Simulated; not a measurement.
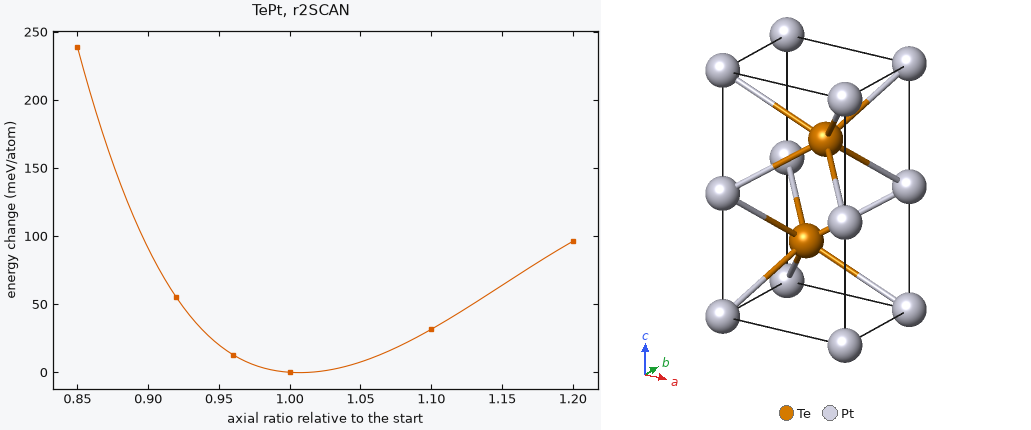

Plotted: energy change against relative axial ratio for TePt, space group P6_3/mmc (No. 194). The cell is drawn beside the plot.

Starting cell:
```
CELL_PARAMETERS angstrom
4.11100 0.00000 0.00000
-2.05550 3.56023 0.00000
0.00000 0.00000 5.44600
ATOMIC_POSITIONS crystal
Te 0.33333 0.66667 0.25000
Te 0.66667 0.33333 0.75000
Pt 0.00000 0.00000 0.00000
Pt 0.00000 0.00000 0.50000
```

Method: deformation of a crystal at fixed volume, lengths along the axis scaled against those across it, fractional coordinates fixed, by plane-wave density functional theory with PAW datasets, free energies less that of the undisturbed cell; scalar-relativistic. Level: r2SCAN, no spin polarisation.

- wave cutoff: 500 eV
- k mesh: 18×18×10
- occupations: Gaussian
- smearing width: 0.15 eV
- k shift: (0, 0, 0) (mesh steps)
- start: as given
- path: axial
- axis direction: (0, 0, 1) (Cartesian unit vector)

Where is the energy change lowest, and are there other minima?

Answer. The lowest computed point is at relative axial ratio 1.00 (0 meV/atom), and no other minimum shows among the points.

Caveats: reference crystal is not relaxed; the atomic fractions, and in a volume scan the shape, are frozen while scaling, which makes layered, chain and framework solids too stiff.

Cost: 6 of the runs behind this (r2SCAN single point; inputs of 4 atoms) took 81 s to 1.8 min of wall time each (median 91 s), on one thread of Arm Neoverse V1. Launch command: `dft run input.yaml --threads 1 --pin off --max-ram 2560MiB --backend cpu --events-out ev --progress --plain --runs-dir out`. The hosts were shared, so the times are rough. The program was a development build.
